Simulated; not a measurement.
# Geometry relaxation of Al16O23F (charge +1) (part 1 of 2)

The run: geometry relaxation of Al16O23F (defect cell, 40 atoms in the cell, total charge +1). Method and program: DFT PBEsol, scalar-relativistic, plane waves, PAW, no spin polarisation.

The structure derives from a Materials Project entry. It belongs to a series of runs on one base structure; here: F on a O site (e), charge +1, atoms relaxed at the host's cell. Figures and captions count atoms from 1; the log counts them from 0 in places.

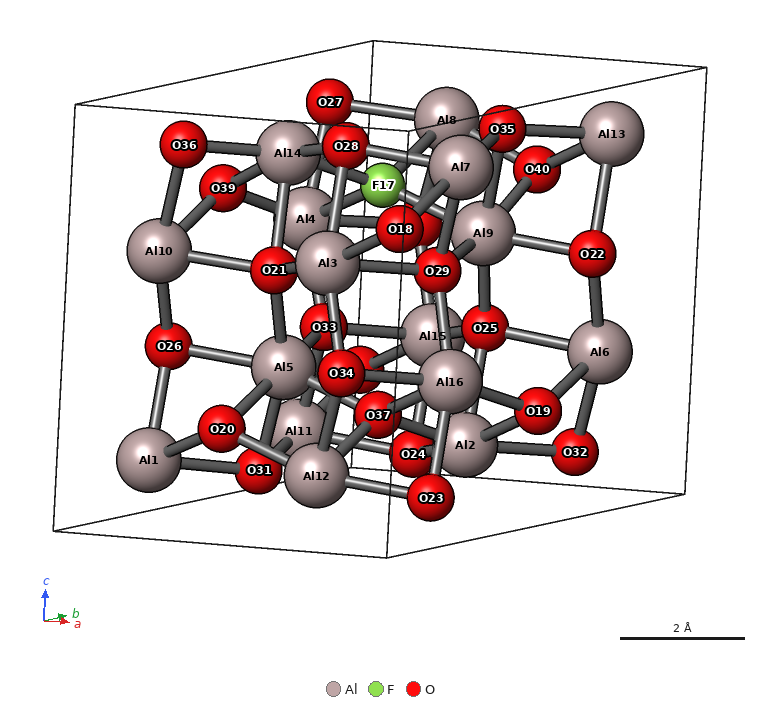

Figure 1. The structure as given in the input (ball-and-stick view of the cell of the calculation, seen at an oblique angle; atoms are numbered from 1 in the order of the input). Near neighbours in the crystal (not all of them lie inside the picture): Al has 6 O at 1.84 to 2.01 Å; Al has 1 F at 1.91 to 2.18 Å and 5 O at 1.80 to 1.97 Å; F has 4 Al at 1.91 to 2.18 Å; O has 4 Al at 1.80 to 2.01 Å.

**Input file**
```yaml
crystal:
  lattice:
    - [-4.7738611806, -2.7561900377, 4.338285143]
    - [4.7738611806, -2.7561900377, 4.338285143]
    - [0.0, 5.5123800754, 4.338285143]
  atoms:
    - { symbol: Al, position: [0.1442689663, 0.148269706, 0.1537866813] }
    - { symbol: Al, position: [0.6477159091, 0.647163119, 0.1463622038] }
    - { symbol: Al, position: [0.648261095, 0.1477715809, 0.6466562309] }
    - { symbol: Al, position: [0.1350603283, 0.6498514964, 0.6427644103] }
    - { symbol: Al, position: [0.352836881, 0.3522840909, 0.3536377962] }
    - { symbol: Al, position: [0.851730294, 0.8557310337, 0.3462133187] }
    - { symbol: Al, position: [0.8522284191, 0.351738905, 0.8533437691] }
    - { symbol: Al, position: [0.3501485036, 0.8649396717, 0.8572355897] }
    - { symbol: Al, position: [0.6636899073, 0.6526520243, 0.6419283026] }
    - { symbol: Al, position: [0.1443821832, 0.1469145693, 0.6437082855] }
    - { symbol: Al, position: [0.1482438868, 0.6465007275, 0.1468933027] }
    - { symbol: Al, position: [0.6462636604, 0.14933792, 0.1487717855] }
    - { symbol: Al, position: [0.8530854307, 0.8556178168, 0.8562917145] }
    - { symbol: Al, position: [0.3473479757, 0.3363100927, 0.8580716974] }
    - { symbol: Al, position: [0.3534992725, 0.8517561132, 0.3531066973] }
    - { symbol: Al, position: [0.85066208, 0.3537363396, 0.3512282145] }
    - { symbol: F, position: [0.4180875642, 0.5819124358, 0.75] }
    - { symbol: O, position: [0.9020270226, 0.0979729774, 0.75] }
    - { symbol: O, position: [0.9027635972, 0.5982588986, 0.249091559] }
    - { symbol: O, position: [0.4017411014, 0.0972364028, 0.250908441] }
    - { symbol: O, position: [0.4013631213, 0.2475463449, 0.5994694221] }
    - { symbol: O, position: [0.9011771269, 0.7570126228, 0.5934204882] }
    - { symbol: O, position: [0.9014604873, 0.2505998547, 0.0979036316] }
    - { symbol: O, position: [0.4028922499, 0.7490595035, 0.0950536753] }
    - { symbol: O, position: [0.5980647844, 0.7500983153, 0.40184455] }
    - { symbol: O, position: [0.0957675491, 0.2508042571, 0.4023736593] }
    - { symbol: O, position: [0.1017986873, 0.7480292853, 0.8995135085] }
    - { symbol: O, position: [0.595955417, 0.2484839188, 0.9030083632] }
    - { symbol: O, position: [0.7515160812, 0.404044583, 0.5969916368] }
    - { symbol: O, position: [0.2519707147, 0.8982013127, 0.6004864915] }
    - { symbol: O, position: [0.2499016847, 0.4019352156, 0.09815545] }
    - { symbol: O, position: [0.7491957429, 0.9042324509, 0.0976263407] }
    - { symbol: O, position: [0.2509404965, 0.5971077501, 0.4049463247] }
    - { symbol: O, position: [0.7494001453, 0.0985395127, 0.4020963684] }
    - { symbol: O, position: [0.7524536551, 0.5986368787, 0.9005305779] }
    - { symbol: O, position: [0.2429873772, 0.0988228731, 0.9065795118] }
    - { symbol: O, position: [0.5965814189, 0.4034185811, 0.25] }
    - { symbol: O, position: [0.097896235, 0.902103765, 0.25] }
    - { symbol: O, position: [0.0988023538, 0.4041694073, 0.7496147966] }
    - { symbol: O, position: [0.5958305927, 0.9011976462, 0.7503852034] }
  host:
    lattice:
      - [2.3869305903, 1.3780950188, 4.338285143]
      - [-2.3869305903, 1.3780950188, 4.338285143]
      - [0.0, -2.7561900377, 4.338285143]
    atoms:
      - { symbol: Al, position: [0.1479209718, 0.1479209718, 0.1479209718] }
      - { symbol: Al, position: [0.3520790282, 0.3520790282, 0.3520790282] }
      - { symbol: Al, position: [0.6479209718, 0.6479209718, 0.6479209718] }
      - { symbol: Al, position: [0.8520790282, 0.8520790282, 0.8520790282] }
      - { symbol: O, position: [0.9441401457, 0.5558598543, 0.25] }
      - { symbol: O, position: [0.4441401457, 0.75, 0.0558598543] }
      - { symbol: O, position: [0.5558598543, 0.25, 0.9441401457] }
      - { symbol: O, position: [0.25, 0.9441401457, 0.5558598543] }
      - { symbol: O, position: [0.75, 0.0558598543, 0.4441401457] }
      - { symbol: O, position: [0.0558598543, 0.4441401457, 0.75] }
total_charge: 1
basis:
  ecutwfc: 420
  xc_grid: 2
kpoints:
  mp_grid: { grid: [2, 2, 2], shift: [0.5, 0.5, 0.5] }
hamiltonian:
  xc: pbesol
scf:
  occupations: { method: gaussian, width: 0.01 }
output:
  forces: true
  stress: false
  eigenvalues: true
  charged_corrections:
    defect_position: [0.40292993, 0.59707007, 0.75]
    epsilon: [[9.717, 0.0, 0.0], [0.0, 9.717, 0.0], [0.0, 0.0, 11.8055]]
  write_density: true
  write_potential: true
  elf: true
  volumetric_format: npy
relax:
  adjacent_minimum: "off"
  f_tol: 0.025
  max_steps: 45
```

Machine: 4 threads of Arm Neoverse N1, 24 GiB of memory available, shared host.

Command:
```bash
dft run input.yaml --threads 4 --pin off --max-ram 10240MiB --backend cpu --events-out ev --progress --plain --runs-dir out
```

**What the program printed**
```
Engine: dft, aarch64-unknown-linux-gnu
Pseudopotentials: kind: paw
Pseudopotential: Al, paw, valence charge 3, recommended cutoff 420 eV (normal), Al.paw
Pseudopotential: F, paw, valence charge 7, recommended cutoff 420 eV (normal), F.paw
Pseudopotential: O, paw, valence charge 6, recommended cutoff 420 eV (normal), O.paw
Functional definition: PBEsol
  exchange = pbesol_x
  correlation = pbesol_c
Crystal: 40 atoms, lattice volume = 342.490 Å³
Basis set: ecut = 420 eV, 6681 PW (Γ), exchange–correlation on 96×96×96 points (8 copies of the dense FFT grid, shifted against one another)
Bands: 136, of which v1, the nominal top of the filled ones, is band 96 counted from 1 (95 counted from 0)
Symmetry: 2 space group operations
Space group: C2 (ITA 5), of the structure as read, at distance tolerance 7.0e-5 Å
k-points: 3 of 8 (time reversal used)
Non-local potential: Al, projectors of the file, l = 0: 2, l = 1: 2, l = 2: 1
Non-local potential: F, projectors of the file, l = 0: 2, l = 1: 2, l = 2: 1
Non-local potential: O, projectors of the file, l = 0: 2, l = 1: 2, l = 2: 1
PAW form: soft (Blöchl's): semilocal exchange-correlation on the pseudo side does not see the compensation charge
PAW frozen core: Al, regenerated for the run's functional, and the local potential with it (the file was generated under x = pbe(κ = 0.804, μ = 0.2195149727645171), c = pbe(β = 0.06672455060314922))
PAW frozen core: F, regenerated for the run's functional, and the local potential with it (the file was generated under x = pbe(κ = 0.804, μ = 0.2195149727645171), c = pbe(β = 0.06672455060314922))
PAW frozen core: O, regenerated for the run's functional, and the local potential with it (the file was generated under x = pbe(κ = 0.804, μ = 0.2195149727645171), c = pbe(β = 0.06672455060314922))
PAW one-centre angular grid: Al, 110 points (default); XC on 64 Gauss nodes
PAW one-centre angular grid: F, 110 points (default); XC on 64 Gauss nodes
PAW one-centre angular grid: O, 110 points (default); XC on 64 Gauss nodes
Initial density: superposition of atomic densities (neutral atoms scaled as one to the charged cell's electrons: chi_scale 0, normalization atom), corrected by the library's trained network
Initial wavefunctions: pseudopotential atomic-orbital guess
Functional: x = pbesol(κ = 0.804, μ = 0.12345679012345678), c = pbesol(β = 0.046)
SCF iter   1: F=—  HF=-22164.690976 eV  |F-HF|=—  |Δ(HF+E_count)|=         —  Δρ=4.75e-3  dr2=5.74e-2  ethr=1.77e-3  ⟨swp⟩=7.0  Hψ=1960  notcnv=0  defer=49
preconditioner: auto → Resta (q_TF=auto, 2.477 Å⁻¹)  ε∞=3.6  [insulator: Δε(μ)=6.791 eV  Ē_g=17.406 eV  σ=0.010 eV  W_gap=1.00  n_scr=86 (ndim 8)  ℏωp=27.8 eV  f_vac=0.000  D(μ)=0.00/eV (n_scr^D=0)  ε∞_Penn≈3.6]
SCF iter   2: F=—  HF=-22164.679280 eV  |F-HF|=—  |Δ(HF+E_count)|=   1.17e-2  Δρ=1.16e-3  dr2=3.07e-3  ethr=2.99e-5  ⟨swp⟩=2.0  Hψ=751  notcnv=0  defer=104
SCF iter   3: F=—  HF=-22164.679556 eV  |F-HF|=—  |Δ(HF+E_count)|=   2.76e-4  Δρ=5.55e-4  dr2=8.03e-4  ethr=1.60e-6  ⟨swp⟩=3.0  Hψ=608  notcnv=0  defer=104
SCF iter   4: F=—  HF=-22164.679908 eV  |F-HF|=—  |Δ(HF+E_count)|=   3.51e-4  Δρ=1.44e-4  dr2=5.20e-5  ethr=4.18e-7  ⟨swp⟩=2.0  Hψ=536  notcnv=0  defer=104
iter 5 did not close the SCF: its close was put off for the readings that it lacked (scf_convergence_deferred on its scf_iter line)
SCF iter   5: F=-22164.679897 eV  HF=-22164.679900 eV  |F-HF|=2.82e-6  |Δ(HF+E_count)|=   7.88e-6  Δρ=5.44e-5  dr2=7.50e-6  ethr=2.71e-8  ⟨swp⟩=2.0  Hψ=592  notcnv=0  defer=104
SCF iter   6: F=-22164.679899 eV  HF=-22164.679899 eV  |F-HF|=2.08e-8  |Δ(HF+E_count)|=   3.93e-7  Δρ=9.94e-6  dr2=2.95e-7  ethr=3.90e-9  ⟨swp⟩=19.0  Hψ=3831  notcnv=0
SCF 1 converged in 6 iterations: F = -22164.679899 eV  dr2 = 2.95e-7
  greatest PAW one-centre occupation: 0.928 electrons in one spin orbital (limit 2), on the F atom at site 16 (counted from 0), in its partial waves of l = 0
relax step   1: F+E_penalty+E_count = -22164.67989937 eV  Δ(F+E_penalty+E_count) = +0.000e0 eV  max|allowed force component| = 3.615e-1 eV/Å  Δτ_max = 0.0000 Å  (6 SCF iters, dr2 threshold 1.56e-5 eV, accepted)
Initial density: handed on by an earlier stage of this run
Initial wavefunctions: those handed on with the density
iter 1 solved again at ethr=3.50e-6 eV; its pass at ethr=3.10e-3 eV (dr2=6.72e-3 eV) is discarded
SCF iter   1: F=—  HF=-22164.716071 eV  |F-HF|=—  |Δ(HF+E_count)|=         —  Δρ=1.23e-3  dr2=7.04e-3  ethr=3.50e-6  ⟨swp⟩=3.0  Hψ=992  notcnv=0  defer=104
preconditioner: auto → Resta (q_TF=auto, 2.477 Å⁻¹)  ε∞=3.5  [insulator: Δε(μ)=6.829 eV  Ē_g=17.433 eV  σ=0.010 eV  W_gap=1.00  n_scr=86 (ndim 8)  ℏωp=27.8 eV  f_vac=0.000  D(μ)=0.00/eV (n_scr^D=0)  ε∞_Penn≈3.5]
SCF iter   2: F=—  HF=-22164.713309 eV  |F-HF|=—  |Δ(HF+E_count)|=   2.76e-3  Δρ=5.90e-4  dr2=1.53e-3  ethr=3.50e-6  ⟨swp⟩=2.0  Hψ=464  notcnv=0  defer=104
SCF iter   3: F=—  HF=-22164.712817 eV  |F-HF|=—  |Δ(HF+E_count)|=   4.92e-4  Δρ=1.85e-4  dr2=1.08e-4  ethr=7.96e-7  ⟨swp⟩=2.0  Hψ=536  notcnv=0  defer=104
SCF iter   4: F=—  HF=-22164.712789 eV  |F-HF|=—  |Δ(HF+E_count)|=   2.83e-5  Δρ=5.43e-5  dr2=9.67e-6  ethr=5.63e-8  ⟨swp⟩=2.0  Hψ=592  notcnv=0  defer=104
SCF iter   5: F=-22164.712786 eV  HF=-22164.712786 eV  |F-HF|=2.01e-7  |Δ(HF+E_count)|=   2.79e-6  Δρ=1.18e-5  dr2=4.02e-7  ethr=4.25e-9  ⟨swp⟩=19.3  Hψ=3469  notcnv=0
SCF 2 converged in 5 iterations: F = -22164.712786 eV  dr2 = 4.02e-7
relax step   2: F+E_penalty+E_count = -22164.71278617 eV  Δ(F+E_penalty+E_count) = -3.289e-2 eV  max|allowed force component| = 1.623e-1 eV/Å  Δτ_max = 0.0164 Å  (5 SCF iters, dr2 threshold 8.17e-6 eV, accepted)
SCF iter   1: F=—  HF=-22164.723874 eV  |F-HF|=—  |Δ(HF+E_count)|=         —  Δρ=9.33e-4  dr2=4.83e-3  ethr=1.54e-5  ⟨swp⟩=3.0  Hψ=815  notcnv=0  defer=104
preconditioner: auto → Resta (q_TF=auto, 2.477 Å⁻¹)  ε∞=3.5  [insulator: Δε(μ)=6.870 eV  Ē_g=17.435 eV  σ=0.010 eV  W_gap=1.00  n_scr=86 (ndim 8)  ℏωp=27.8 eV  f_vac=0.000  D(μ)=0.00/eV (n_scr^D=0)  ε∞_Penn≈3.5]
SCF iter   2: F=—  HF=-22164.722508 eV  |F-HF|=—  |Δ(HF+E_count)|=   1.37e-3  Δρ=4.35e-4  dr2=1.05e-3  ethr=2.52e-6  ⟨swp⟩=1.0  Hψ=471  notcnv=0  defer=104
SCF iter   3: F=—  HF=-22164.721183 eV  |F-HF|=—  |Δ(HF+E_count)|=   1.32e-3  Δρ=1.39e-4  dr2=5.99e-5  ethr=5.48e-7  ⟨swp⟩=2.0  Hψ=536  notcnv=0  defer=104
SCF iter   4: F=—  HF=-22164.721167 eV  |F-HF|=—  |Δ(HF+E_count)|=   1.57e-5  Δρ=4.42e-5  dr2=6.14e-6  ethr=3.12e-8  ⟨swp⟩=2.0  Hψ=592  notcnv=0  defer=104
SCF iter   5: F=-22164.721165 eV  HF=-22164.721165 eV  |F-HF|=1.62e-7  |Δ(HF+E_count)|=   1.87e-6  Δρ=9.75e-6  dr2=2.85e-7  ethr=8.58e-10  ⟨swp⟩=18.3  Hψ=3366  notcnv=0
SCF 3 converged in 5 iterations: F = -22164.721165 eV  dr2 = 2.85e-7
relax step   3: F+E_penalty+E_count = -22164.72116483 eV  Δ(F+E_penalty+E_count) = -8.379e-3 eV  max|allowed force component| = 4.821e-2 eV/Å  Δτ_max = 0.0095 Å  (5 SCF iters, dr2 threshold 1.65e-6 eV, accepted)
SCF iter   1: F=—  HF=-22164.723056 eV  |F-HF|=—  |Δ(HF+E_count)|=         —  Δρ=3.99e-4  dr2=3.42e-4  ethr=6.92e-6  ⟨swp⟩=3.0  Hψ=810  notcnv=0  defer=104
preconditioner: auto → Resta (q_TF=auto, 2.477 Å⁻¹)  ε∞=3.5  [insulator: Δε(μ)=6.885 eV  Ē_g=17.436 eV  σ=0.010 eV  W_gap=1.00  n_scr=86 (ndim 8)  ℏωp=27.8 eV  f_vac=0.000  D(μ)=0.00/eV (n_scr^D=0)  ε∞_Penn≈3.5]
SCF iter   2: F=—  HF=-22164.722980 eV  |F-HF|=—  |Δ(HF+E_count)|=   7.58e-5  Δρ=2.03e-4  dr2=8.65e-5  ethr=1.78e-7  ⟨swp⟩=2.0  Hψ=477  notcnv=0  defer=104
SCF iter   3: F=—  HF=-22164.721975 eV  |F-HF|=—  |Δ(HF+E_count)|=   1.00e-3  Δρ=7.59e-5  dr2=1.26e-5  ethr=4.50e-8  ⟨swp⟩=2.0  Hψ=592  notcnv=0  defer=104
SCF iter   4: F=—  HF=-22164.721972 eV  |F-HF|=—  |Δ(HF+E_count)|=   2.90e-6  Δρ=1.53e-5  dr2=4.75e-7  ethr=6.58e-9  ⟨swp⟩=2.0  Hψ=592  notcnv=0  defer=104
SCF iter   5: F=-22164.721972 eV  HF=-22164.721972 eV  |F-HF|=2.35e-8  |Δ(HF+E_count)|=   1.28e-8  Δρ=3.89e-6  dr2=3.55e-8  ethr=5.21e-11  ⟨swp⟩=16.3  Hψ=2893  notcnv=0
SCF 4 converged in 5 iterations: F = -22164.721972 eV  dr2 = 3.55e-8
relax step   4: F+E_penalty+E_count = -22164.72197188 eV  Δ(F+E_penalty+E_count) = -8.071e-4 eV  max|allowed force component| = 1.388e-2 eV/Å  Δτ_max = 0.0077 Å  (5 SCF iters, accepted)
```

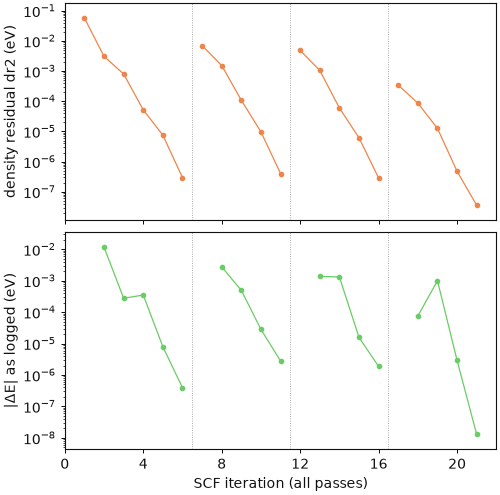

Figure 2. Convergence of the self-consistent field: density residual dr2 and size of the energy change against the SCF iteration. The dotted lines part the SCF passes of the relaxation: geometry steps, rejected trials and re-solves on a re-selected basis. The passes take 6, 5, 5 and 5 iterations.

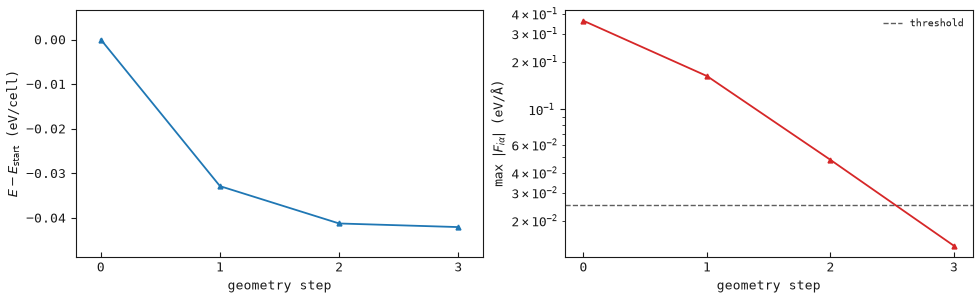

Figure 3. Progress of the relaxation, step by step (the first geometry is step 0 here and step 1 in the log).

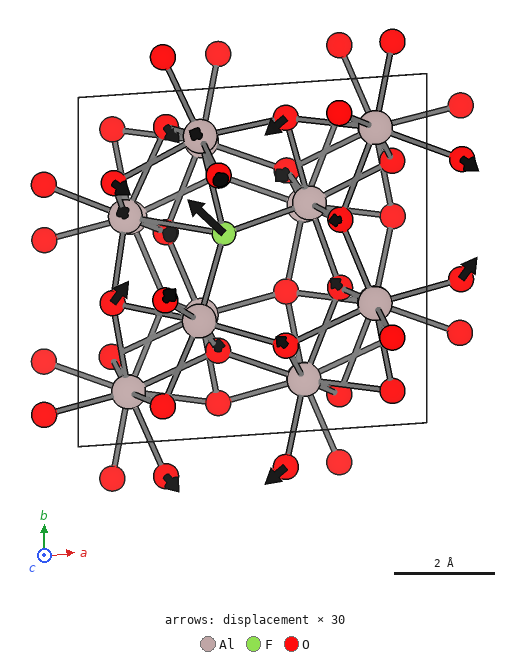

Figure 4. The starting structure with the displacements as black arrows, magnified 30 times (ball-and-stick view of the cell of the calculation, with bonded neighbours outside it, along the c axis). The atom that moves furthest is F17 (0.034 Å). By element the largest moves are F 0.034 Å, O 0.019 Å, Al 0.011 Å. The cell doesn't change. Among the contacts that change: Al4–F17 2.182 → 2.164 Å, Al14–F17 1.915 → 1.932 Å, Al10–O39 1.997 → 2.012 Å, Al14–O39 1.966 → 1.955 Å. After 3 geometry steps the energy has fallen by 42.1 meV per cell of the calculation. Largest force component: 0.36 eV/Å at the start, 0.014 eV/Å at the end. (Atoms are counted from 1 in the order of the input.)

```
SCF converged after 5 iterations
Free energy (F): -22164.721972 eV
Harris-Foulkes:  -22164.721972 eV  (|F-HF|=2.35e-8)
Internal energy: -22164.721972 eV  (E = F + TS)
E sigma→0 (E₀):  -22164.721972 eV
Fermi energy:    10.871178 eV
--- Per-component energies (eV) ---
  E_band       = 201.305550
  E_kinetic    = 4727.509763
  E_local      = -8143.319188  (includes V_loc(G=0)·N_el)
  E_nonlocal   = 1329.158377
  E_hartree    = 3006.877363
  E_xc         = -2419.014774
  E_vxc        = -2765.242326  (∫ρ·V_xc dr)
  E_paw        = -10986.831906  (= ΣΔE_a)
  E_vpaw       = -960.607802  (= ΣTr[D̂ρ^β])
  E_aug_tail   = 0.060013  (compensation charges beyond the density's cutoff)
  E_ewald      = -9680.321909
  E_core_change = 1.160289  (= ΣΔE_core)
  E_smearing   = -0.000000  (= −TS)
  E_closure    = -0.000000  (closes the sum)
  E_deformation_potential = 18.555281  (in the stress; not in F)
  Σ components = -22164.721972   (vs F -22164.721972, Δ=0.00e0)
--- Forces (eV/Å), atoms counted from 1 ---
  atom   1  Al    -0.00015975     0.00178424    -0.00031568
  atom   2  Al     0.00105133     0.00385559     0.00266464
  atom   3  Al    -0.00307777     0.00048836    -0.00225125
  atom   4  Al     0.00078039    -0.00308950     0.00033588
  atom   5  Al     0.00105133    -0.00385559    -0.00266464
  atom   6  Al    -0.00015975    -0.00178424     0.00031568
  atom   7  Al    -0.00307777    -0.00048836     0.00225125
  atom   8  Al     0.00078039     0.00308950    -0.00033588
  atom   9  Al    -0.00111807    -0.01388175     0.00961521
  atom  10  Al    -0.00111736     0.00189559    -0.00401610
  atom  11  Al     0.00066235    -0.00017189     0.00049991
  atom  12  Al     0.00121202     0.00040956     0.00103301
  atom  13  Al    -0.00111736    -0.00189559     0.00401610
  atom  14  Al    -0.00111807     0.01388175    -0.00961521
  atom  15  Al     0.00066235     0.00017189    -0.00049991
  atom  16  Al     0.00121202    -0.00040956    -0.00103301
  atom  17  F     -0.00711976     0.00000000     0.00000000
  atom  18  O      0.00111301     0.00000000     0.00000000
  atom  19  O     -0.00003137     0.00147796     0.00037325
  atom  20  O     -0.00003137    -0.00147796    -0.00037325
  atom  21  O      0.00294535    -0.00114651     0.00846141
  atom  22  O      0.00461774     0.00088934    -0.00118226
  atom  23  O      0.00096317    -0.00054212    -0.00075171
  atom  24  O     -0.00351658     0.00203151     0.00306176
  atom  25  O      0.00047123     0.00395439     0.00054893
  atom  26  O      0.00054149    -0.00098993    -0.00091650
  atom  27  O      0.00145724     0.00221972    -0.00076899
  atom  28  O     -0.00235764     0.00028305    -0.00087655
  atom  29  O     -0.00235764    -0.00028305     0.00087655
  atom  30  O      0.00145724    -0.00221972     0.00076899
  atom  31  O      0.00047123    -0.00395439    -0.00054893
  atom  32  O      0.00054149     0.00098993     0.00091650
  atom  33  O     -0.00351658    -0.00203151    -0.00306176
  atom  34  O      0.00096317     0.00054212     0.00075171
  atom  35  O      0.00294535     0.00114651    -0.00846141
  atom  36  O      0.00461774    -0.00088934     0.00118226
  atom  37  O     -0.00074186     0.00000000     0.00000000
  atom  38  O      0.00023454     0.00000000     0.00000000
  atom  39  O     -0.00005886     0.00109604    -0.00055294
  atom  40  O     -0.00005886    -0.00109604     0.00055294
  max |Σ_I F_I| component: 1.57e-5 eV/Å
--- Charged-cell corrections in eV (Makov–Payne, q = +1.000 e, ε = [9.717, 9.717, 11.806]) ---
  F (periodic)     = -22164.721972  (uncorrected; the corrections below are reported, never added to it)
  E_corr1          = +0.281599  (monopole, q²α_M/2ε̄L, of the cell on which ε is isotropic)
  F Makov-Payne    = -22164.440373  (F + E_corr1; no measured alignment; for a localised charge, not one spread in a band: unchecked)
  no potential alignment in this run, which stands beside a crystal: run the host's input off dft write-host-input, and read the two finished runs by dft place-levels (neither reads a slab, a wire or a sheet, whose cell leaves a vacuum)
--- Band table (eV) ---
```

Cost: the PBEsol relaxation behind this (40 atoms in its input) took 44 s on 4 threads of Arm Neoverse N1. The machine was shared, and the program was a development build.
